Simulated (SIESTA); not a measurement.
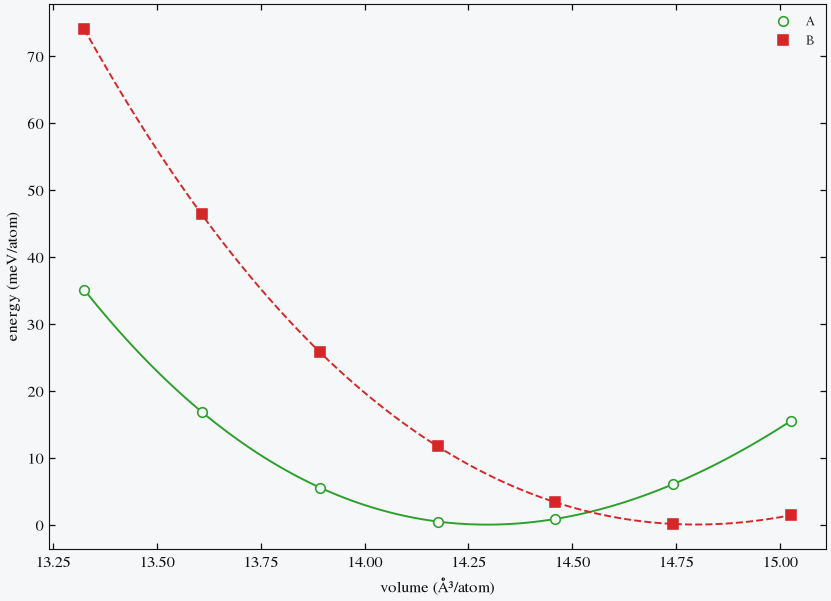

The figure compares two calculations of the energy against volume, each curve from its own zero. The first is for PbO₂, space group P4_2/mnm (No. 136).

The cell holds 6 atoms.

Computed with SIESTA 5.4.2: DFT in numerical atomic orbitals with pseudopotentials, no spin polarisation; energies at scaled volumes of the given cell, shape and fractions fixed, counted from the fit's minimum, third-order Birch-Murnaghan fit. Level: PBEsol.

- k mesh: 6×6×8
- occupations: Fermi–Dirac
- smearing width: 0.05 eV
- potentials: PseudoDojo 0.4 standard, converted to PSML, two zetas on semicore shells
- program settings: basis DZP, mesh cutoff 800 Ry

In the second, the level changes from PBEsol to LDA. The second calculation uses k mesh 4×4×6.

Question: Which of A and B is the second calculation, and what did the change do?

Answer: A. The equilibrium volume falls from 14.80 to 14.29 Å³/atom (−3.4 %) and the bulk modulus rises from 131 to 147 GPa (+12 %).

For both, limits of the calculation: mulliken charges of long orbitals; spin-orbit coupling left out, heavy elements; the atomic fractions, and in a volume scan the shape, are frozen while scaling, which makes layered, chain and framework solids too stiff.

V0 and the bulk modulus come from third-order Birch–Murnaghan fits.

Wall-clock times with 6 atoms in the input: LDA single point (7 runs), 95 s to 1.9 min each; PBEsol single point (7 runs), 2.5 to 3.3 min each; LDA equation of state, 12 min; PBEsol equation of state, 19 min. They ran on one thread of AMD EPYC 7R43 (Zen 3) or Arm Neoverse V2. This isn't a like-for-like benchmark. The hosts were shared with other jobs.
